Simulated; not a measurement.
Input of the run:

```yaml
crystal:
  lattice:
    - [-1.6, 1.6, 3.9305]
    - [1.6, -1.6, 3.9305]
    - [1.6, 1.6, -3.9305]
  atoms:
    - { symbol: Mo, position: [0.0, 0.0, 0.0] }
    - { symbol: Si, position: [0.667, 0.667, 0.0] }
    - { symbol: Si, position: [0.333, 0.333, 0.0] }
hamiltonian:
  xc: lda
  pseudopotentials: { kind: paw }
kpoints:
  mp_grid: { grid: [12, 12, 12] }
  band_path:
    path:
      - [[0.0, 0.0, 0.0], [0.0, 0.0, 0.5], [-0.0828541695, 0.0828541695, 0.5], [-0.2914270847, 0.2914270847, 0.2914270847], [0.0, 0.0, 0.0], [0.5, 0.5, -0.5], [0.2914270847, 0.7085729153, -0.2914270847], [0.0, 0.5, 0.0], [0.25, 0.25, 0.25], [0.5, 0.5, -0.0828541695], [0.5, 0.5, -0.5]]
      - [[0.0, 0.0, 0.5], [0.25, 0.25, 0.25]]
    npoints: 14
scf:
  occupations: { method: fermi_dirac, width: 0.05 }
  n_extra_bands: 7
output:
  forces: true
  stress: true
  eigenvalues: true
  fatbands: false
  write_density: true
  write_potential: true
  elf: true
  volumetric_format: npy
```

System: MoSi2, space group I4/mmm, 3 atoms in the primitive cell.

LDA, built-in PAW, no spin polarisation, no spin-orbit coupling, 12×12×12 k mesh, 420 eV cutoff, Fermi-Dirac smearing of 0.05 eV.

What will the band structure look like? The path is Γ–X–Y–Σ–Γ–Z–Σ1–N–P–Y1–Z|X–P.

A metal: 2 bands cross the Fermi level along this path. Bands cross the Fermi level on Γ–X, Σ–Γ, Γ–Z, Z–Σ1 and Y1–Z, and not on X–Y, Y–Σ, Σ1–N, N–P, P–Y1 and X–P. At Y1 the nearest levels lie 1.69 eV below and 1.75 eV above the Fermi level.

The PAW data sets were made with another functional. The cell is at −6 GPa in this functional. In reduced coordinates of the cell that was run, X is (0, 0, 0.5), Y is (−0.083, 0.083, 0.5), Σ is (−0.291, 0.291, 0.291), Z is (0.5, 0.5, −0.5), Σ1 is (0.291, 0.709, −0.291), N is (0, 0.5, 0), P is (0.25, 0.25, 0.25) and Y1 is (0.5, 0.5, −0.083).

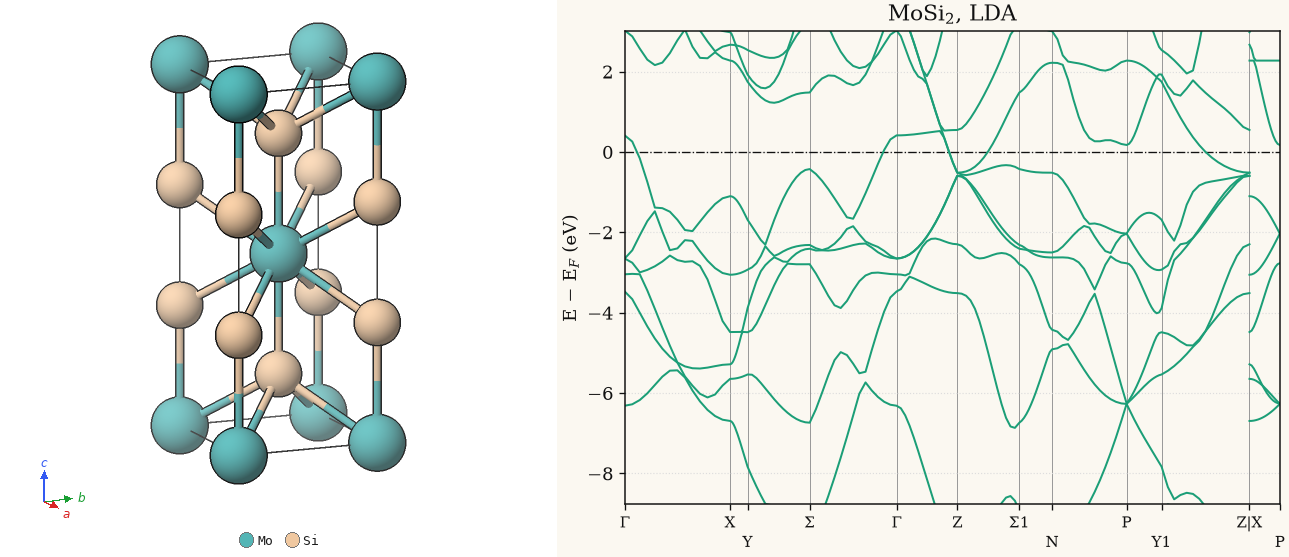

Band structure, beside the structure. Energies are counted from the Fermi level.

The LDA band structure behind this (3 atoms in its input) took 3.3 s of wall time on 2 threads of Intel Xeon 6975P-C (Granite Rapids), with a peak memory of 0.5 GiB. Launch command: `dft run input.yaml --threads 2 --pin off --max-ram 5632MiB --backend cpu --events-out ev --progress --plain --runs-dir out`. The host was shared with other jobs. The program was a development build.
